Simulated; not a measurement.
# Calculations on Ag

**1. Vibrations**

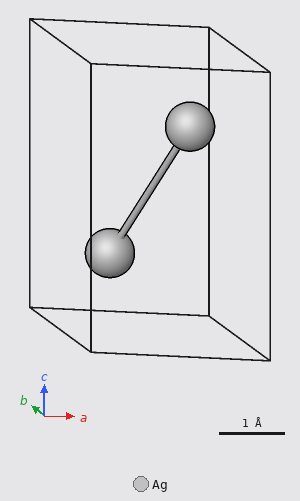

Phonons of crystalline Ag, space group P6₃/mmc (No. 194), at the zone centre. A ball-and-stick model of the cell of the calculation, seen slightly off an axis.

These are results of DFT LDA, scalar-relativistic, plane waves, PAW, not measurements. Settings: plane-wave cutoff 420 eV; k-point mesh 18 × 18 × 10; occupations fermi dirac; smearing width 0.15 eV; no spin polarisation.

The frequencies depend somewhat on the k-mesh and the smearing.

**Which optical modes does it have, at what frequencies, and is it stable there?**

The calculation's cell holds 2 atoms, so there are 3 optical modes, in 2 levels. The optical modes span E₂g + B₁g. No level is unstable.

```tsv
level	symmetry	frequency (cm⁻¹)	activity
1	E₂g	74	Raman-active
2	B₁g	187	silent
```

The displacement patterns (one member of each degenerate set):

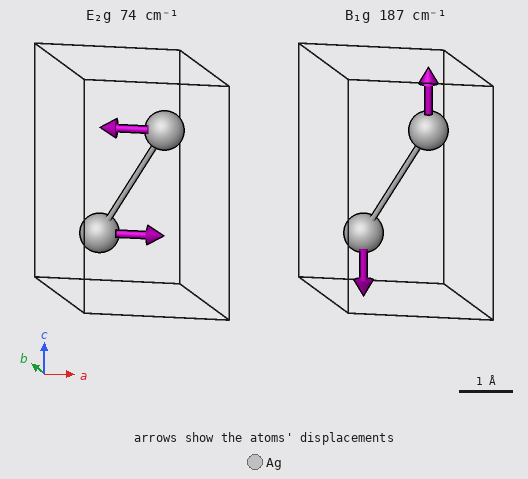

**2. Vibrations**

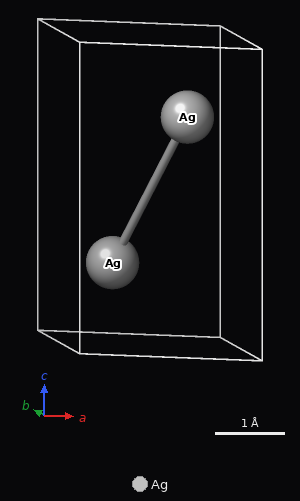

Phonons of solid Ag at 0.98 times its rest volume, space group P6₃/mmc (No. 194), at the zone centre. A ball-and-stick model of the cell of the calculation, seen slightly off an axis.

Method: DFT LDA, scalar-relativistic, plane waves, PAW. (plane-wave cutoff 420 eV; k-point mesh 18 × 18 × 10; occupations fermi dirac; smearing width 0.15 eV; no spin polarisation)

The frequencies depend somewhat on the k-mesh and the smearing.

**Which optical modes does it have, at what frequencies, and is it stable there?**

The calculation's cell holds 2 atoms, so there are 3 optical modes, in 2 levels. The optical modes span E₂g + B₁g. No level is unstable.

```tsv
level	symmetry	frequency (cm⁻¹)	activity
1	E₂g	77	Raman-active
2	B₁g	197	silent
```

The displacement patterns (one member of each degenerate set):

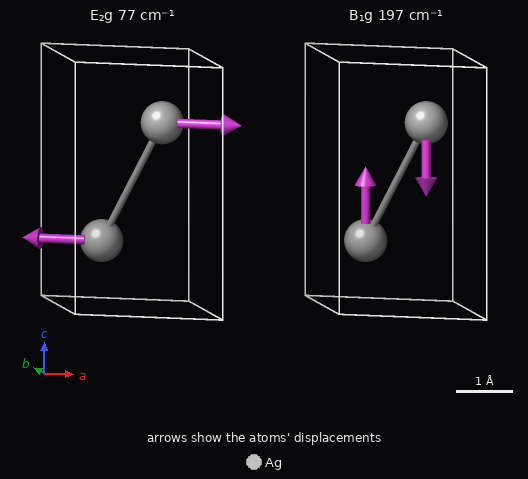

**3. One mode**

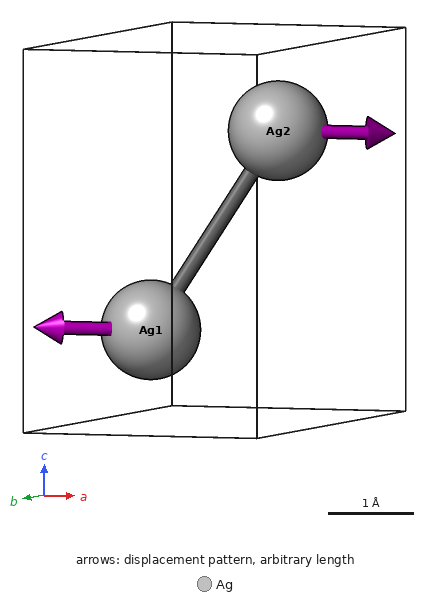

One vibrational mode of solid Ag relaxed at 5 GPa at the zone centre. The purple arrows give the relative displacements of the atoms. The picture is a ball-and-stick view of the cell of the calculation, seen from a free direction.

Level of theory: DFT LDA, scalar-relativistic, plane waves, PAW. Set-up: plane-wave cutoff 420 eV; k-point mesh 18 × 18 × 10; occupations fermi dirac; smearing width 0.15 eV; target pressure 5 GPa; no spin polarisation.

The frequencies depend somewhat on the k-mesh and the smearing.

Describe the mode and give its frequency.

This is the E₂g mode (doubly degenerate; one member of the set is drawn) at 79 cm⁻¹, the lowest optical level, Raman-active by symmetry. All motion is along a; atoms of one kind move against one another, with no net shift of their sublattice.

**4. Softest mode**

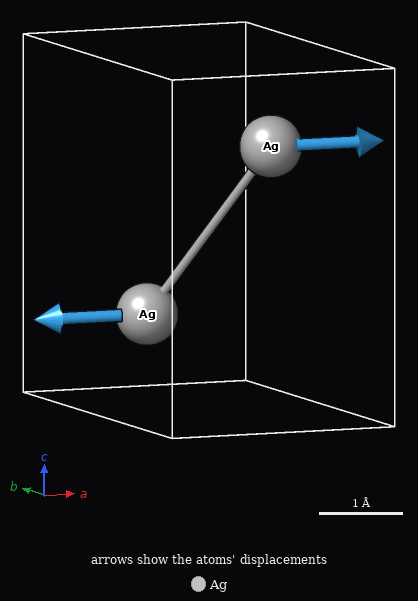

The lowest optical mode of crystalline Ag relaxed at 11 GPa, space group P6₃/mmc (No. 194), at the zone centre. Displacements are drawn as blue arrows; their common scale and sign are arbitrary. A ball-and-stick model of the cell of the calculation, seen from a free direction.

Computed with DFT LDA, scalar-relativistic, plane waves, PAW. (plane-wave cutoff 420 eV; k-point mesh 18 × 18 × 10; occupations fermi dirac; smearing width 0.15 eV; target pressure 11 GPa; no spin polarisation)

The frequencies depend somewhat on the k-mesh and the smearing.

Q: Is the structure stable against all modes at this point?

A: Yes: this softest mode has a real frequency, and so have all others here. That speaks for this wave vector alone: the rest of the zone isn't judged here. This is the E₂g mode (doubly degenerate; one member of the set is drawn) at 10.5 meV, the lowest optical level, Raman-active by symmetry. All motion is along a; atoms of one kind move against one another, with no net shift of their sublattice.

Run times: 4 timed runs behind this (LDA phonon) took 69 s to 2.2 min of wall time each, on one thread of AMD EPYC 7R43 (Zen 3). Launch command: `dft run input.yaml --threads 1 --pin off --max-ram 3072MiB --backend cpu --events-out ev --progress --plain --runs-dir out`. The hosts were shared, and the program was a development build.
